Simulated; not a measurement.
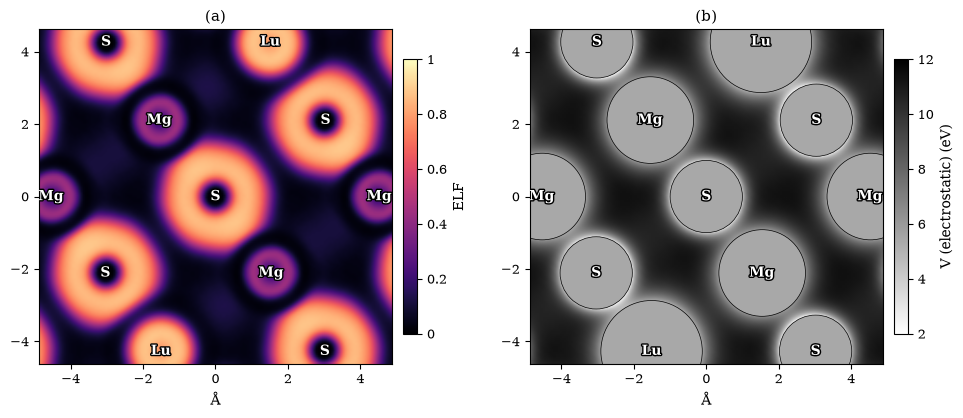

Figure 1: LuMg15S16 (cell charge +1, with a compensating background) (cell with a defect). (a) electron localisation function; (b) electrostatic potential (local pseudopotential plus Hartree) felt by an electron on the (11̄0) plane of the calculation cell. Grey discs cover the atomic cores in the potential map.

Method: DFT PBE, scalar-relativistic, plane waves, PAW.

Q: Describe what can be read from this map.

A: The section cuts through Lu, Mg and S sites. Mg–S (2.58 Å): the ELF peaks at about 0.90 in the valence shell of S, 0.9 Å from its nucleus, and falls to about 0.05 next to Mg (a largely ionic contact). Lu–S (2.65 Å): the ELF peaks at about 0.85 in the valence shell of S, 0.8 Å from its nucleus, and is about 0.30 at the midpoint: no localised pair shows between them. Mg–S (2.62 Å): the ELF peaks at about 0.90 in the valence shell of S, 0.9 Å from its nucleus, and falls to about 0.05 next to Mg; an ionic contact with no shared pair. The features right at Lu lie inside the PAW spheres, where the map follows smoothed inner orbitals and isn't to be read closely. Outside the cores the potential energy rises away from the atoms and is highest about 2.2 Å from the nearest atoms; its zero is arbitrary.

Q: Does the calculation make it a metal, or give it a gap?

A: It is gapped, with a Kohn–Sham gap of 3.8 eV on the k-point mesh, an upper bound to the gap of this method.

Run time: the PBE relaxation behind this (32 atoms in its input) needed 33 s on 8 threads of Arm Neoverse V1, with a peak memory of 2 GiB. Command: `dft run input.yaml --threads 8 --pin off --max-ram 14336MiB --backend cpu --events-out ev --progress --plain --runs-dir out`. The host was shared with other jobs. The program was a development build.
